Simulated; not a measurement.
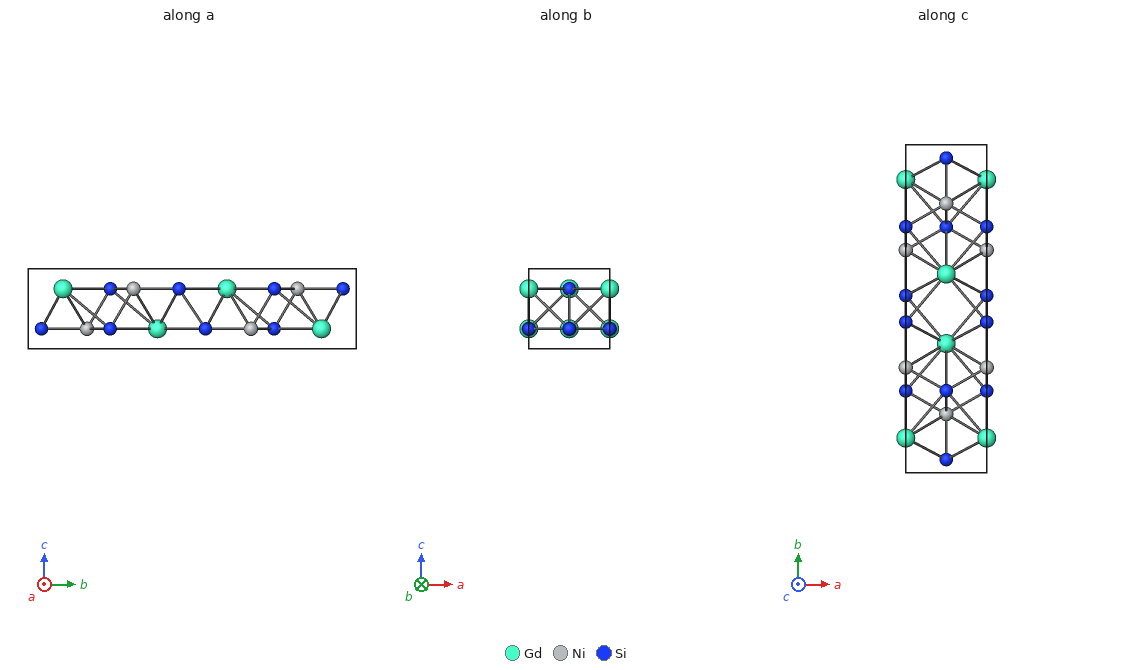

The image is a ball-and-stick drawing of a crystal, viewed along the a axis, along the b axis and along the c axis. The frame is the conventional unit cell; atoms at its boundary are shown with their periodic copies.

The box has a = 4.049 Å, b = 16.406 Å, c = 4.003 Å, α = 90.00°, β = 90.00°, γ = 90.00°.

What is the formula unit?

Answer. GdSi$_{2}$Ni. The cell holds 4 Gd, 8 Si, 4 Ni, counting shared atoms by their share.

To which lattice type does it belong?

Answer. Base-centred orthorhombic.

Determine the space group.

Answer. Cmcm (No. 63), with Gd on 4c, Ni on 4c, Si on 4c and Si on 4c.

The starting point was a structure listed in the Materials Project. Earlier steps of the study may have refined or changed the cell and positions. It was run through an electronic-structure code as a DFT input.

The PBE single point behind this (16 atoms in its input) took 22 s of wall time on 8 threads of Arm Neoverse V1, with a peak memory of 2 GiB. The host was shared with other jobs. The program was a development build.
